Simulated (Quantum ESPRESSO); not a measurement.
## SnSeS: 7 runs along one coordinate

System: SnSeS (P3m1, 3 atoms in the cell).
Method: Kohn-Sham DFT of a periodic cell, PBE, SSSP 1.3 efficiency PBE, no spin polarisation (Quantum ESPRESSO 7.5).

The 7 runs differ only in the geometry, by an even scaling of the cell at fixed fractional positions. The structure derives from a Materials Project entry.

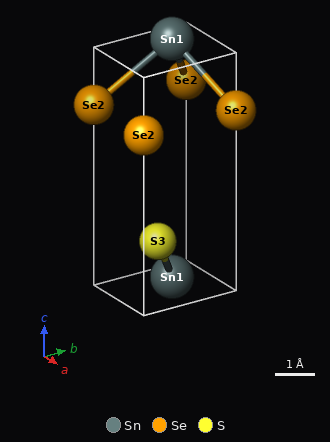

Figure 1. The structure of run 4 (ball-and-stick view of the cell of the calculation, seen slightly off an axis; atoms are numbered from 1 in the order of the input).

## Input of run 4
```
&CONTROL
  calculation = 'scf'
  prefix = 'pwscf'
  outdir = './tmp'
  pseudo_dir = './pseudo'
  tprnfor = .true.
  tstress = .true.
  disk_io = 'nowf'
/
&SYSTEM
  ibrav = 0
  nat = 3
  ntyp = 3
  ecutwfc = 60
  ecutrho = 480
  nbnd = 20
  occupations = 'smearing'
  smearing = 'fd'
  degauss = 0.00367493
/
&ELECTRONS
  conv_thr = 6d-10
  electron_maxstep = 120
  mixing_beta = 0.5
/
ATOMIC_SPECIES
Sn   118.7100 Sn_pbe_v1.uspp.F.UPF
Se    78.9710 Se_pbe_v1.uspp.F.UPF
S     32.0600 s_pbe_v1.4.uspp.F.UPF
CELL_PARAMETERS angstrom
   3.7602027100    0.0000000000    0.0000000000
  -1.8801013550    3.2564310702    0.0000000000
   0.0000000000    0.0000000000    6.3640250100
ATOMIC_POSITIONS crystal
Sn     0.3333333333    0.6666666667    0.0076460600
Se     0.0000000000    0.0000000000    0.7577104000
S      0.6666666667    0.3333333333    0.2346445400
K_POINTS automatic
8 8 4 0 0 0
```

Command:
```bash
OMP_NUM_THREADS=1 pw.x -in pw.in > pw.out
```

Run 5 differs from it as follows:
```diff
-   3.7602027100    0.0000000000    0.0000000000
-  -1.8801013550    3.2564310702    0.0000000000
-   0.0000000000    0.0000000000    6.3640250100
+   3.7851054404    0.0000000000    0.0000000000
+  -1.8925527202    3.2779974674    0.0000000000
+   0.0000000000    0.0000000000    6.4061720993
```

## Results, with one run withheld

```csv
run,volume per atom (Å³),"free energy per atom, from the lowest run given (meV)",pressure (GPa),gap on the mesh (eV)
1,24.417,48.39,7.11,1.10
2,24.936,28.37,5.24,1.06
3,25.456,14.11,3.57,1.03
4,25.975,4.98,2.07,0.99
5,26.495,?,?,?
6,27.015,0.00,−0.46,0.92
7,27.534,3.22,−1.53,0.88
```

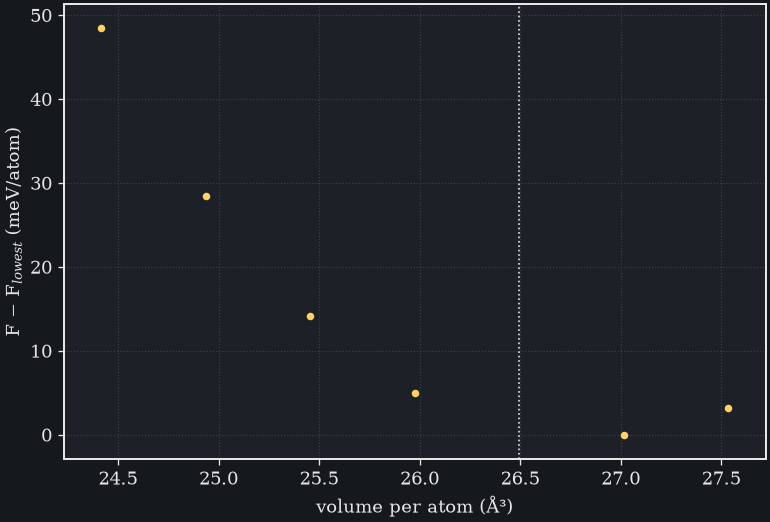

Figure 2. Free energy per atom of the runs given; the dotted line marks run 5.

Fit the runs given and predict run 5.

A cubic polynomial in V^(−2/3) (the Birch–Murnaghan form), fitted to the 6 runs given, misses them by at most 0.01 meV per atom. With x = V^(−2/3) − 0.11438 Å⁻², it reads F = 6.7274 + 5127.7 x + 9.4659e+05 x² + 3.4168e+06 x³ (meV per atom). At run 5 it gives 0.44 meV per atom, and the run itself gives 0.44. The slope of the fit gives a pressure −dF/dV of 0.74 GPa there, and the run prints 0.73 GPa. The fit has its minimum at 26.812 Å³ per atom, where V d²F/dV² gives 60.8 GPa. Cell shape and fractional positions are held, so this is the stiffness under even scaling; the relaxed bulk modulus wasn't computed and can be far lower in a crystal of layers, chains or molecules like this one. The gap on the mesh goes, without turning, from 1.10 eV in run 1 to 0.88 eV in run 7; run 5 has 0.95 eV. These are gaps of this functional on this mesh, which can miss the band edges; they aren't the measured gap.

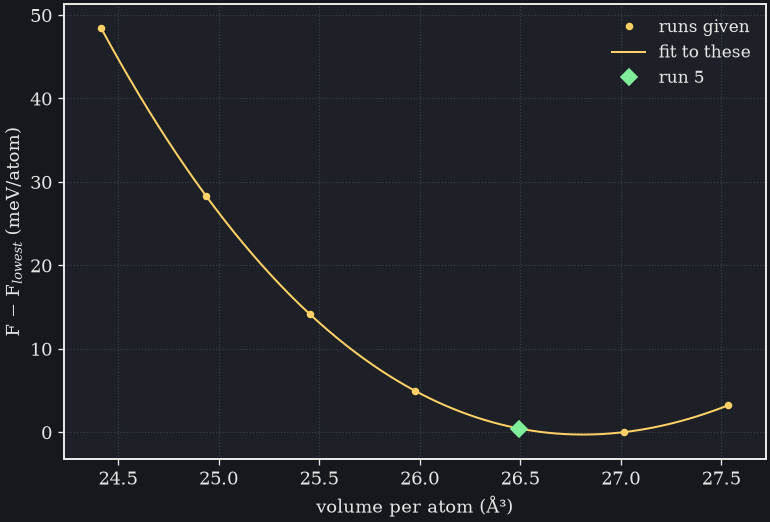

Figure 3. The fit and the withheld run.

## Some lines of the output (run 5)
```
[...]
     total energy              =    -230.86772533 Ry
     total energy              =    -230.99257471 Ry
     total energy              =    -231.01516502 Ry
     total energy              =    -231.01690056 Ry
     total energy              =    -231.01694981 Ry
     total energy              =    -231.01697694 Ry
     total energy              =    -231.01698124 Ry
     total energy              =    -231.01698152 Ry
     total energy              =    -231.01698154 Ry
     the Fermi energy is     5.9871 ev
!    total energy              =    -231.01698154 Ry
     The total energy is F=E-TS. E is the sum of the following terms:
     Computing stress (Cartesian axis) and pressure
          total   stress  (Ry/bohr**3)                   (kbar)     P=        7.32
```

Timing: 7 timed runs behind this (PBE single point; inputs of 3 atoms) needed 61 to 67 s of wall time each (median 63 s), on one thread of Arm Neoverse V2. The hosts were shared with other jobs.
